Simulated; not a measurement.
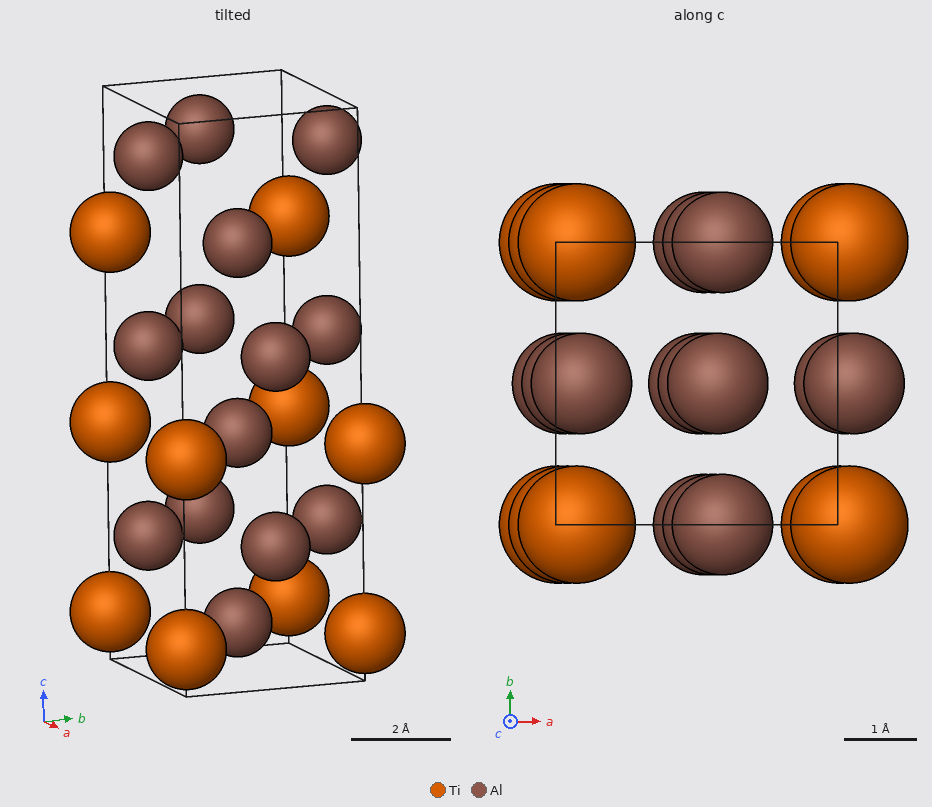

The structure above is drawn in spheres-only style and viewed slightly off an axis and along the c axis. The conventional unit cell is drawn as a box.

TiAl3, space group Pm (No. 6), a = 3.95 Å, b = 3.95 Å, c = 11.85 Å, α = 90.00°, β = 91.91°, γ = 90.00°.

Electronic-structure method: DFT PBEsol, scalar-relativistic, plane waves, PAW. Parameters: plane waves to 420 eV, k-points about 0.13 Å⁻¹ apart, Gaussian smearing of 0.15 eV, no spin polarisation.

Is it conducting or gapped at this level?

Answer. No gap: in this calculation bands cross the Fermi level.

What is the computed pressure?

Answer. The computed pressure is 0.8 GPa (compressed: it would expand). The stress isn't hydrostatic: its largest component is 2.8 GPa in size.

The model was built from a structure listed in the Materials Project. The cell was then strained or its atoms displaced on purpose. It went into a calculation with the program.

At this level of theory the run's own cell isn't at rest (forces up to 1.2 eV/Å), so its distances can differ from those at equilibrium, the more so the softer the solid.

Time and hardware: a run of the PBEsol single point behind this (12 atoms in its input) took 72 s (wall time) on 2 threads of Arm Neoverse V2, with a peak memory of 1.2 GiB. Launch command: `dft run input.yaml --threads 2 --pin off --max-ram 5120MiB --backend cpu --events-out ev --progress --plain --runs-dir out`. The host was shared, and the program was a development build.
